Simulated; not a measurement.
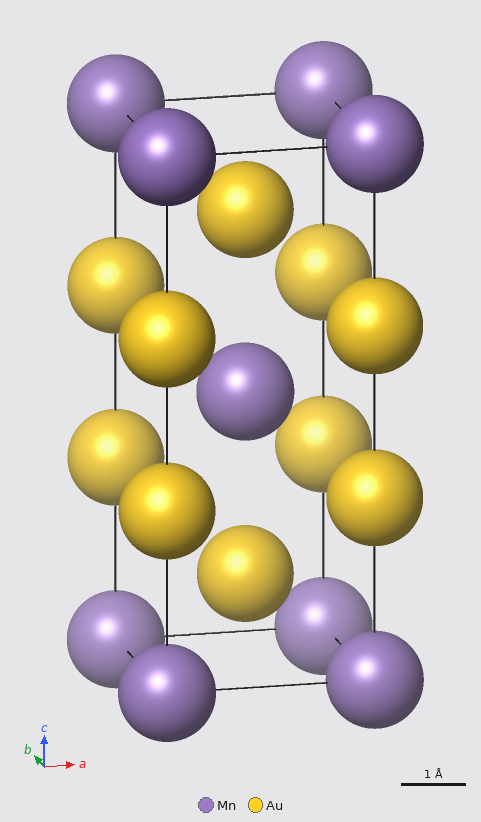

Crystal structure, spheres-only style, seen slightly off an axis. The parallelepiped is the conventional unit cell.

> Read off the composition.

MnAu$_{2}$. The cell holds 2 Mn, 4 Au, counting shared atoms by their share.

> What is the Bravais lattice?

Body-centred tetragonal.

> What is the Hermann-Mauguin symbol of the space group?

I4/mmm (No. 139), with Mn on 2a and Au on 4e.

It derives from a structure as deposited in the Crystallography Open Database. Earlier steps of the study, as a rule a relaxation of our own, may have changed the cell and positions, so they can lie some per cent off the listed ones. An electronic-structure calculation with the program was run on it.

At this level of theory the run's own cell isn't at rest (compressed, at 6 GPa), so its distances can differ from those at equilibrium, the more so the softer the solid.

Timing: the run behind this (3 atoms in its input, 2 SCF iterations) took 16 min of wall time on 4 threads of Arm Neoverse V2, with a peak memory of 1.8 GiB. The host was shared with other jobs. The program was a development build.
